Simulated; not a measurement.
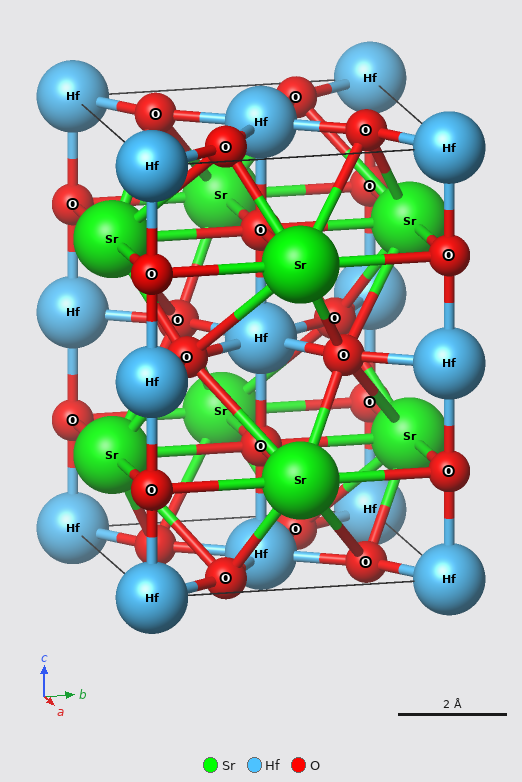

**Figure 1.** The input geometry (ball-and-stick view of the cell 2 times as large as that of the calculation, set on its symmetry axes, seen slightly off an axis).

# Single-point calculation, with input and output: SrHfO₃

System: SrHfO₃ (I4/mcm, 10 atoms in the cell).
Method: DFT PBE, scalar-relativistic, plane waves, PAW, no spin polarisation.

The structure derives from a Materials Project entry. Figures and captions count atoms from 1; the log counts them from 0 in places.

The input
```yaml
crystal:
  lattice:
    - [-2.86398873, 2.86398873, 4.13293602]
    - [2.86398873, -2.86398873, 4.13293602]
    - [2.86398873, 2.86398873, -4.13293602]
  atoms:
    - { symbol: Sr, position: [0.25, 0.75, 0.5] }
    - { symbol: Sr, position: [0.75, 0.25, 0.5] }
    - { symbol: Hf, position: [0.5, 0.5, 0.0] }
    - { symbol: Hf, position: [0.0, 0.0, 0.0] }
    - { symbol: O, position: [0.69841257, 0.19841257, 0.89682514] }
    - { symbol: O, position: [0.19841257, 0.30158743, 0.5] }
    - { symbol: O, position: [0.80158743, 0.69841257, 0.5] }
    - { symbol: O, position: [0.30158743, 0.80158743, 0.10317486] }
    - { symbol: O, position: [0.75, 0.75, 0.0] }
    - { symbol: O, position: [0.25, 0.25, 0.0] }
basis:
  ecutwfc: 420
kpoints:
  mp_grid: { grid: [4, 4, 4] }
hamiltonian:
  xc: pbe
scf:
  occupations: { method: gaussian, width: 0.1 }
output:
  forces: true
  stress: true
  eigenvalues: true
```

Hardware: 8 threads of Arm Neoverse V1, 24 GiB of memory available, shared host.

Command:
```bash
dft run input.yaml --threads 8 --pin off --max-ram 16384MiB --backend cpu --events-out ev --progress --plain --runs-dir out
```

The program's output
```
Engine: dft, aarch64-unknown-linux-gnu
Pseudopotentials: kind: paw
Pseudopotential: Sr, paw, valence charge 10, recommended cutoff 420 eV (normal), Sr.paw
Pseudopotential: Hf, paw, valence charge 26, recommended cutoff 420 eV (normal), Hf.paw
Pseudopotential: O, paw, valence charge 6, recommended cutoff 420 eV (normal), O.paw
Functional definition: PBE
  parameter kappa = 0.804
  parameter beta = 0.06672455060314922
  exchange = pbe_x(kappa = kappa, mu = beta*pi^2/3)
  correlation = pbe_c(beta = beta)
Crystal: 10 atoms, lattice volume = 135.600 Å³
Basis set: ecut = 420 eV, 2677 PW (Γ), exchange–correlation on 80×80×80 points (8 copies of the dense FFT grid, shifted against one another)
Bands: 65, of which v1, the nominal top of the filled ones, is band 54 counted from 1 (53 counted from 0)
Symmetry: 16 space group operations
Space group: I4/mcm (ITA 140), of the structure as read, at distance tolerance 5.1e-5 Å
k-points: 13 of 64
Non-local potential: Sr, projectors of the file, l = 0: 3, l = 1: 2, l = 2: 2
Non-local potential: Hf, projectors of the file, l = 0: 3, l = 1: 2, l = 2: 2, l = 3: 3
Non-local potential: O, projectors of the file, l = 0: 2, l = 1: 2, l = 2: 1
PAW form: soft (Blöchl's): semilocal exchange-correlation on the pseudo side does not see the compensation charge
PAW one-centre angular grid: Sr, 110 points (default); XC on 64 Gauss nodes
PAW one-centre angular grid: Hf, 590 points (default); XC on 64 Gauss nodes
PAW one-centre angular grid: O, 110 points (default); XC on 64 Gauss nodes
Initial density: superposition of atomic densities (neutral atoms: chi_scale 0, normalization atom), corrected by the library's trained network
Initial wavefunctions: pseudopotential atomic-orbital guess
Functional: x = pbe(κ = 0.804, μ = 0.2195149727645171), c = pbe(β = 0.06672455060314922)
SCF iter   1: F=—  HF=-41954.111484 eV  |F-HF|=—  |Δ(HF+E_count)|=         —  Δρ=1.17e-3  dr2=1.28e-3  ethr=1.77e-3  ⟨swp⟩=9.7  Hψ=3796  notcnv=0
preconditioner: auto → Resta (q_TF=auto, 2.627 Å⁻¹)  ε∞=4.3  [insulator: Δε(μ)=4.159 eV  Ē_g=17.930 eV  σ=0.100 eV  W_gap=1.00  n_scr=50 (ndim 8)  ℏωp=32.5 eV  f_vac=0.012  D(μ)=0.00/eV (n_scr^D=0)  ε∞_Penn≈4.3]
SCF iter   2: F=—  HF=-41954.120486 eV  |F-HF|=—  |Δ(HF+E_count)|=   9.00e-3  Δρ=8.89e-4  dr2=8.71e-4  ethr=1.18e-6  ⟨swp⟩=3.2  Hψ=2201  notcnv=0
SCF iter   3: F=—  HF=-41954.120566 eV  |F-HF|=—  |Δ(HF+E_count)|=   7.95e-5  Δρ=3.61e-4  dr2=9.82e-5  ethr=8.07e-7  ⟨swp⟩=2.0  Hψ=1354  notcnv=0
automatic band count: iteration 3 solves 63 bands in place of 65: the levels show a gap, and the empty bands left out lie too high to hold charge; the band table lists the bands solved (type scf.n_extra_bands for more)
SCF iter   4: F=—  HF=-41954.120671 eV  |F-HF|=—  |Δ(HF+E_count)|=   1.05e-4  Δρ=1.74e-4  dr2=3.27e-5  ethr=9.10e-8  ⟨swp⟩=2.0  Hψ=1006  notcnv=0
SCF iter   5: F=—  HF=-41954.120692 eV  |F-HF|=—  |Δ(HF+E_count)|=   2.09e-5  Δρ=4.16e-5  dr2=2.21e-6  ethr=3.02e-8  ⟨swp⟩=2.0  Hψ=1483  notcnv=0
SCF iter   6: F=—  HF=-41954.120691 eV  |F-HF|=—  |Δ(HF+E_count)|=   1.31e-6  Δρ=1.96e-5  dr2=4.95e-7  ethr=2.05e-9  ⟨swp⟩=2.0  Hψ=1478  notcnv=0
SCF iter   7: F=-41954.120691 eV  HF=-41954.120691 eV  |F-HF|=1.11e-8  |Δ(HF+E_count)|=   8.78e-8  Δρ=5.76e-6  dr2=4.84e-8  ethr=9.26e-11  ⟨swp⟩=7.5  Hψ=3920  notcnv=0
SCF 1 converged in 7 iterations: F = -41954.120691 eV  dr2 = 4.84e-8
  greatest PAW one-centre occupation: 0.999 electrons in one spin orbital (limit 2), on the Hf atom at site 3 (counted from 0), in its partial waves of l = 0
```

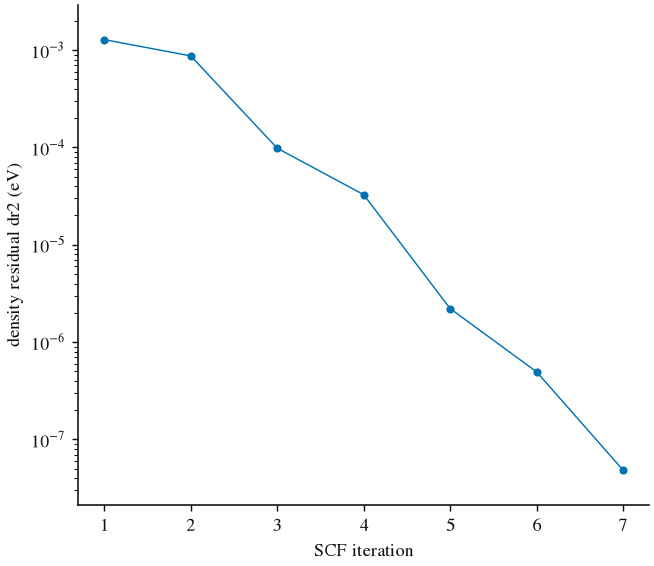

**Figure 2.** Convergence of the self-consistent field: density residual dr2 against the SCF iteration. The residual falls at every step.

```
SCF converged after 7 iterations
Free energy (F): -41954.120691 eV
Harris-Foulkes:  -41954.120691 eV  (|F-HF|=1.11e-8)
Internal energy: -41954.120691 eV  (E = F + TS)
E sigma→0 (E₀):  -41954.120691 eV
Fermi energy:    13.165778 eV
--- Per-component energies (eV) ---
  E_band       = -204.328010
  E_kinetic    = 2394.179160
  E_local      = -16145.543840  (includes V_loc(G=0)·N_el)
  E_nonlocal   = -1792.630411
  E_hartree    = 7110.674105
  E_xc         = -1395.653224
  E_vxc        = -1429.536916  (∫ρ·V_xc dr)
  E_paw        = -20195.069940  (= ΣΔE_a)
  E_vpaw       = 2547.834688  (= ΣTr[D̂ρ^β])
  E_aug_tail   = 0.014917  (compensation charges beyond the density's cutoff)
  E_ewald      = -11930.091456
  E_smearing   = -0.000000  (= −TS)
  E_closure    = -0.000000  (closes the sum)
  Σ components = -41954.120691   (vs F -41954.120691, Δ=0.00e0)
--- Forces (eV/Å), atoms counted from 1 ---
  atom   1  Sr     0.00000000     0.00000000     0.00000000
  atom   2  Sr    -0.00000000     0.00000000    -0.00000000
  atom   3  Hf     0.00000000     0.00000000    -0.00000000
  atom   4  Hf     0.00000000     0.00000000    -0.00000000
  atom   5  O     -0.12580526    -0.12580526    -0.00000000
  atom   6  O      0.12580526    -0.12580526     0.00000000
  atom   7  O     -0.12580526     0.12580526     0.00000000
  atom   8  O      0.12580526     0.12580526     0.00000000
  atom   9  O     -0.00000000     0.00000000     0.00000000
  atom  10  O      0.00000000     0.00000000    -0.00000000
  max |Σ_I F_I| component: 2.79e-17 eV/Å
--- Stress (GPa, compression-positive) ---
        5.873866       0.000000       0.000000
        0.000000       5.873866      -0.000000
        0.000000      -0.000000       5.555538
  P = ⅓ Tr σ = 5.7678 GPa (57.678 kbar)
--- Band table (eV; the first three rows and the last of 13) ---
  k-point 0: bands = ["-48.4403", "-48.4378", "-21.4758", "-21.4399", "-17.4278", "-17.4103", "-17.4103", "-17.2903", "-17.2603", "-17.2603", "-5.6596", "-5.3283", "-5.0373", "-4.3523", "-4.3523", "-4.2910", "-3.7034", "-3.7034", "-3.4494", "-3.3088", "-3.3088", "-3.1679", "1.7003", "1.7067", "1.7067", "1.7409", "1.7438", "1.7438", "1.7443", "1.7461", "1.7617", "1.7618", "1.7618", "1.8337", "1.8374", "1.8374", "6.9319", "7.4613", "7.4745", "7.8936", "7.9437", "7.9437", "9.3286", "9.3848", "9.3848", "10.1720", "10.3650", "10.3650", "10.6278", "11.0135", "11.0182", "11.0182", "11.0645", "11.0645", "15.2515", "15.2515", "15.5846", "16.2088", "16.4555", "17.8602", "17.9701", "17.9701", "17.9930"]
  k-point 1: bands = ["-48.4399", "-48.4383", "-21.4706", "-21.4455", "-17.4315", "-17.4142", "-17.3396", "-17.3314", "-17.2874", "-17.2574", "-5.7375", "-5.1514", "-4.9043", "-4.7948", "-4.5585", "-4.4418", "-3.5824", "-3.4381", "-3.3776", "-3.3630", "-3.1821", "-2.9266", "1.7020", "1.7080", "1.7413", "1.7446", "1.7454", "1.7473", "1.7482", "1.7502", "1.7563", "1.7565", "1.7606", "1.7666", "1.8330", "1.8363", "6.9856", "7.4332", "7.5523", "8.2094", "8.2686", "8.4975", "8.7019", "9.2401", "9.3700", "9.6542", "9.7160", "9.9351", "9.9645", "10.5706", "10.7400", "10.8675", "10.8880", "11.0771", "15.4300", "16.3175", "16.5790", "17.1500", "17.5095", "17.7976", "18.0042", "18.3471", "18.6295"]
  k-point 2: bands = ["-48.4394", "-48.4388", "-21.4654", "-21.4511", "-17.4351", "-17.4186", "-17.4159", "-17.2845", "-17.2546", "-17.2499", "-5.8709", "-5.2274", "-4.9683", "-4.9239", "-4.7231", "-4.2440", "-3.4563", "-3.4268", "-3.3817", "-3.1540", "-3.0523", "-2.7304", "1.7031", "1.7085", "1.7163", "1.7404", "1.7447", "1.7462", "1.7508", "1.7510", "1.7532", "1.7554", "1.7637", "1.8144", "1.8328", "1.8366", "6.9404", "7.1743", "7.1869", "7.4003", "8.8076", "9.1221", "9.2126", "9.2276", "9.2306", "9.2816", "9.3483", "9.5254", "9.9118", "10.1186", "10.4036", "10.7932", "10.8516", "11.0780", "15.6511", "17.3277", "17.3729", "17.4817", "17.7938", "18.0812", "18.6783", "18.8824", "19.0022"]
  k-point 12: bands = ["-48.4397", "-48.4385", "-21.4657", "-21.4509", "-17.4341", "-17.4166", "-17.4166", "-17.2791", "-17.2554", "-17.2554", "-5.9634", "-5.2683", "-4.9678", "-4.6535", "-4.6535", "-4.3126", "-3.4943", "-3.4943", "-3.3899", "-3.1068", "-3.1068", "-2.8082", "1.7100", "1.7103", "1.7103", "1.7404", "1.7452", "1.7459", "1.7486", "1.7486", "1.7562", "1.7562", "1.7621", "1.8123", "1.8376", "1.8376", "7.1485", "7.1795", "7.1923", "7.4683", "8.7646", "8.7646", "9.1475", "9.2831", "9.2831", "9.3059", "9.3059", "9.8300", "10.0259", "10.0259", "10.3055", "10.9548", "10.9828", "10.9828", "15.9893", "17.2032", "17.2032", "17.6997", "17.7023", "17.9953", "18.2748", "18.2748", "18.3950"]
```

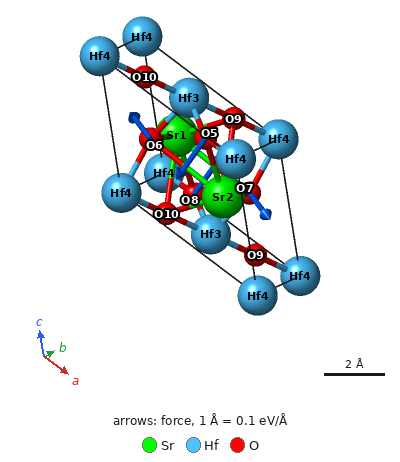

**Figure 3.** Forces on the atoms as blue arrows (ball-and-stick view of the cell of the calculation, seen slightly off an axis; atoms are numbered from 1 in the order of the input). The largest act on O5, O6, O7, O8 (0.18 eV/Å). The geometry is not a stationary point of this energy.

Results in brief

| quantity | value |
| --- | --- |
| outcome | converged |
| space group (tolerance 0.01 Å) | I4/mcm (140) |
| electrons treated | 108 |
| free energy | −41954.1207 eV |
| Fermi energy | 13.166 eV |
| gap on the k-point mesh | 4.17 eV |
| pressure | 5.77 GPa |
| largest force (length of the vector) | 0.178 eV/Å |
| wall time | 2.7 s (CPU time 15 s) |
| peak memory | 0.71 GiB |

Remarks

Spin–orbit coupling is left out, which matters for Hf. The cell is under a pressure of 5.8 GPa at this level, so it is not at its equilibrium volume.
